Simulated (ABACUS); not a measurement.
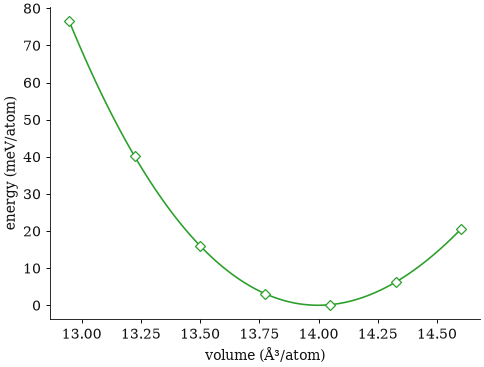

The figure shows the energy against volume.

Calculation (ABACUS 3.10.1): DFT in plane waves or numerical atomic orbitals with pseudopotentials, no spin polarisation; energies at scaled volumes of the given cell, shape and fractions fixed, counted from the fit's minimum, third-order Birch-Murnaghan fit. Level: PBE.

Question: For which of these solids was it computed?
A. As, R-3m (No. 166)
B. Ta₂C, P-3m1 (No. 164)
C. Li, R-3m (No. 166)
D. SiC, F-43m (No. 216)

Answer: B, Ta₂C: energy from 0.16 meV/atom to 76.49 meV/atom, V0 14 Å³/atom, B0 272 GPa. The others give: Li, energy from 0.00 meV/atom to 7.90 meV/atom, V0 20.26 Å³/atom, B0 13.8 GPa; As, energy from 0.45 meV/atom to 64.67 meV/atom, V0 22.6 Å³/atom, B0 69 GPa; SiC, energy from 0.20 meV/atom to 65.14 meV/atom, V0 10.7 Å³/atom, B0 201 GPa.

For As, limits of the calculation: the atomic fractions, and in a volume scan the shape, are frozen while scaling, which makes layered, chain and framework solids too stiff.

For Li, limits of the calculation: the atomic fractions, and in a volume scan the shape, are frozen while scaling, which makes layered, chain and framework solids too stiff.

For SiC, limits of the calculation: home made orbitals.

For Ta₂C, limits of the calculation: home made orbitals; the atomic fractions, and in a volume scan the shape, are frozen while scaling, which makes layered, chain and framework solids too stiff.

Time and hardware: 28 of the runs behind this (PBE equation of state; inputs of 2 to 3 atoms) took 3.2 s to 13 min of wall time each (median 9.1 s), on 4 MPI ranks of various AMD EPYC and Intel Xeon processors. Launch command of the longest: `OMP_NUM_THREADS=1 mpirun -np 4 abacus > log`. The hosts were shared with other jobs.
